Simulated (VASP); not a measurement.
System: CoO.

```
Co O
1.0
     4.26300    0.00000    0.00000
     0.00000    4.26300    0.00000
     0.00000    0.00000    4.26300
Co O
4 4
Direct
  0.00000 0.00000 0.00000
  0.50000 0.50000 0.00000
  0.50000 0.00000 0.50000
  0.00000 0.50000 0.50000
  0.50000 0.00000 0.00000
  0.00000 0.50000 0.00000
  0.00000 0.00000 0.50000
  0.50000 0.50000 0.50000
```

Space group Fm-3m; computed pressure about −12 GPa in this cell; spin-polarised.

The calculation used Kohn-Sham DFT of a periodic cell, PBEsol, VASP PAW PBE potentials, recommended (VASP 6.6.1).

Q: What will maps of the valence pseudo-density and spin density show?

A: Co–O (2.13 Å): the density is about 0.4 e/Å³ at the midpoint.
The largest spin moments sit on Co: +2.5 μB (×4) in one cell of 8 atoms, with smaller moments on O (up to +0.31 μB): parallel main moments, as they must be, since the calculation's own cell holds one magnetic site. The cell of the calculation (2 atoms) carries 2.9 μB of net spin moment.

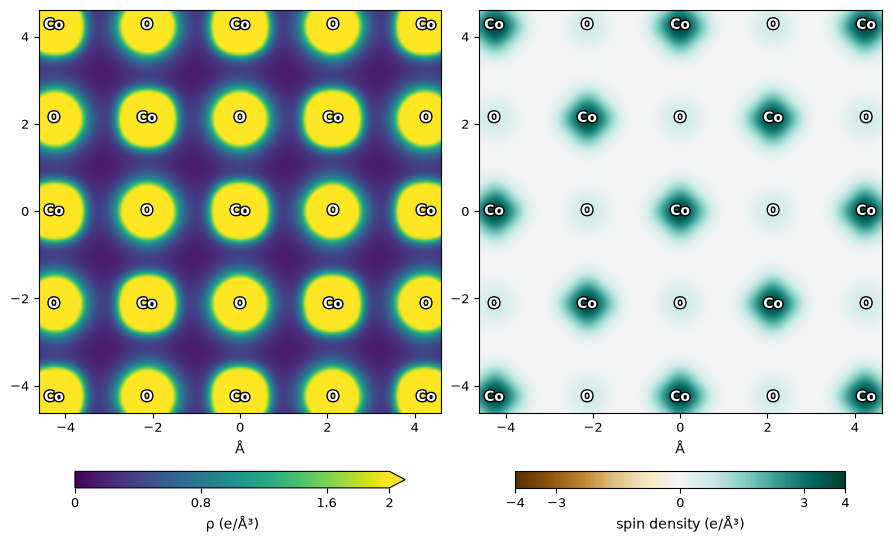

Computed valence pseudo-density and spin density on the (100) plane of the conventional cell, in this order. 

The density is the valence pseudo-density of a PAW calculation; it isn't the true density close to the nuclei.

Run time: the PBEsol single point behind this (2 atoms in its input) needed 10 s of wall time on one MPI rank of Intel Xeon 6975P-C (Granite Rapids). Command: `mpirun -np 1 vasp_std > vasp.out`. The host was shared, so the time is rough.
